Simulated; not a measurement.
System: SiC, space group F-43m (No. 216).

Structure:
```yaml
crystal:
  lattice:
    - [0.00000, 2.17400, 2.17400]
    - [2.17400, 0.00000, 2.17400]
    - [2.17400, 2.17400, 0.00000]
  atoms:
    - { symbol: Si, position: [0.00000, 0.00000, 0.00000] }
    - { symbol: C, position: [0.75000, 0.75000, 0.75000] }
```

Calculation: all atoms of one element of a crystal moved along a line, all else fixed, by plane-wave density functional theory with PAW datasets, free energies less that of the undisturbed cell; scalar-relativistic. Level: r2SCAN, no spin polarisation.

| setting | value |
| --- | --- |
| wave cutoff | 500 eV |
| k mesh | 12×12×12 |
| occupations | Gaussian |
| smearing width | 0.05 eV |
| k shift | (0, 0, 0) (mesh steps) |
| start | as given |
| moved element | Si |
| direction | (0, −0.7071, −0.7071) (Cartesian unit vector) |

The points at displacement −0.375, −0.125, 0.25 and 0.5 follow from computed ones by symmetry.

What does the calculation give for the energy change and force along the direction (sum over moved atoms) against displacement? The displacement takes the values −0.5000, −0.3750, −0.2500, −0.1250, 0.0000, 0.0625, 0.1250, 0.1875, 0.2500, 0.3125, 0.3750, 0.4375, 0.5000 Å.

The energy rises on both sides of the starting structure, which is therefore the lowest of these points. The energy change is 2.72 eV/cell at displacement −0.5000 Å and 2.72 eV/cell at 0.5000 Å; the lowest computed point is at displacement 0.0000 Å (0.00 eV/cell), and no other minimum shows. The force along the direction (sum over moved atoms) falls from 11.7 eV/Å at displacement −0.5000 Å to −11.7 eV/Å at 0.5000 Å, and changes sign near 0.00 Å. The harmonic force constant k (E = k x²/2 near the start) is 20 eV/Å².

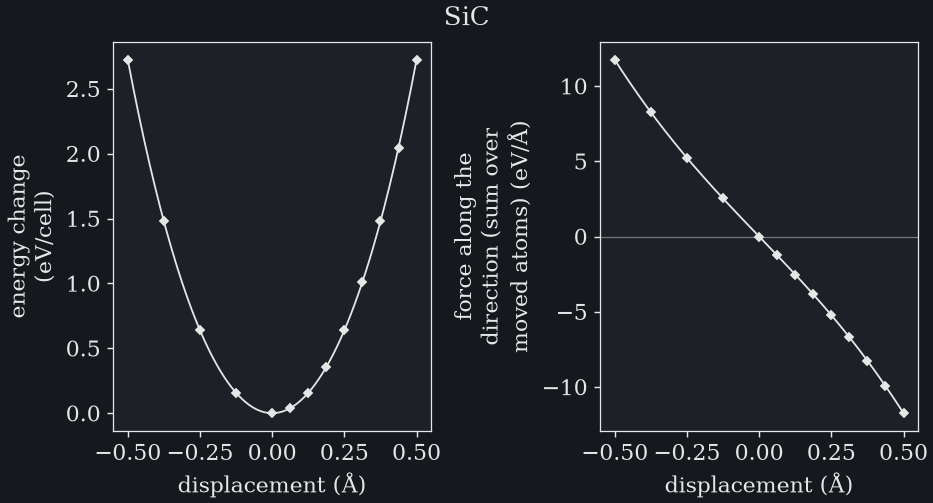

Keep in mind: gap closes along the scan on a mesh chosen for the insulator; reference crystal is not relaxed.

Timing: 9 of the runs behind this (r2SCAN single point; inputs of 2 atoms) took 1.6 to 11 s of wall time each (median 8.2 s), on one thread of Intel Xeon 6975P-C (Granite Rapids). Launch command: `dft run input.yaml --threads 1 --pin off --max-ram 2560MiB --backend cpu --events-out ev --progress --plain --runs-dir out`. The hosts were shared, so the times are rough. The program was a development build.
